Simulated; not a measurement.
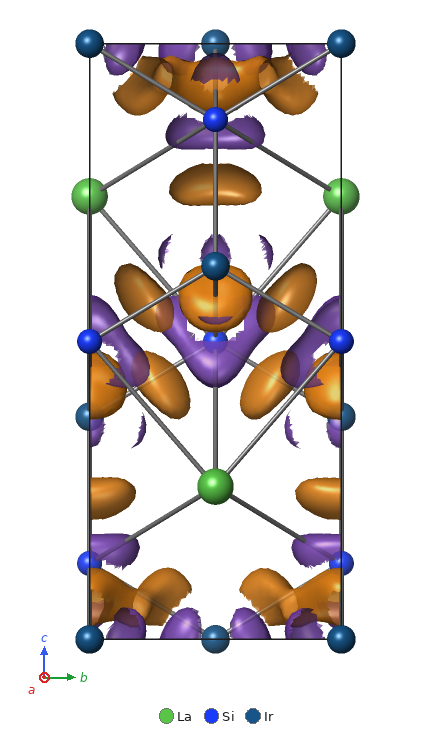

LaSi$_{2}$Ir$_{2}$. Density of the crystal less the sum of free-atom densities: orange surfaces at +0.04 and purple ones at −0.04 e/Å³, in the conventional cell seen along the a axis (the regions close to the nuclei are left out). Cores are masked to 1.0 Å (La), 0.8 Å (Si) and 0.9 Å (Ir).

Space group P4/nmm. The cell comes from a database of computed structures, not from a measurement.

All numbers below come from DFT PBE, scalar-relativistic, plane waves, PAW.

The plotted fields are those of the smooth pseudo-waves, so they aren't physical inside the PAW spheres.

Describe the bonding charge.

Answer. Ir–Si (2.45 Å): Δρ is +0.1 e/Å³ at the midpoint, where it peaks: bond charge of a polar bond. Ir–Ir (2.98 Å): Δρ is +0.03 e/Å³ at the midpoint. Ir–La (3.20 Å): Δρ is +0.03 e/Å³ at the midpoint. La–Si (3.21 Å): Δρ is −0.018 e/Å³ at the midpoint, so little or no bond charge builds up halfway. Over the whole cell, outside the masked cores, the largest gain, 0.1 e/Å³, lies 1.1 Å from a silicon nucleus and 1.3 Å from an iridium one, and the largest loss, 0.09 e/Å³, lies 1.0 Å from an iridium nucleus. The rearranged charge, half the integral of |Δρ|, is about 0.20 e an atom. Bader charges: La +1.53, Si +0.77 and Ir −1.85 to −1.22 e. Among metals such charges hang on how the charge between the atoms is shared out.

Timing: the run behind this (10 atoms in its input) took 2.1 min of wall time on 2 threads of Arm Neoverse N1, with a peak memory of 0.7 GiB. Command: `dft run input.yaml --threads 2 --pin off --max-ram 4096MiB --backend cpu --events-out ev --progress --plain --runs-dir out`. The host was shared, and the program was a development build.
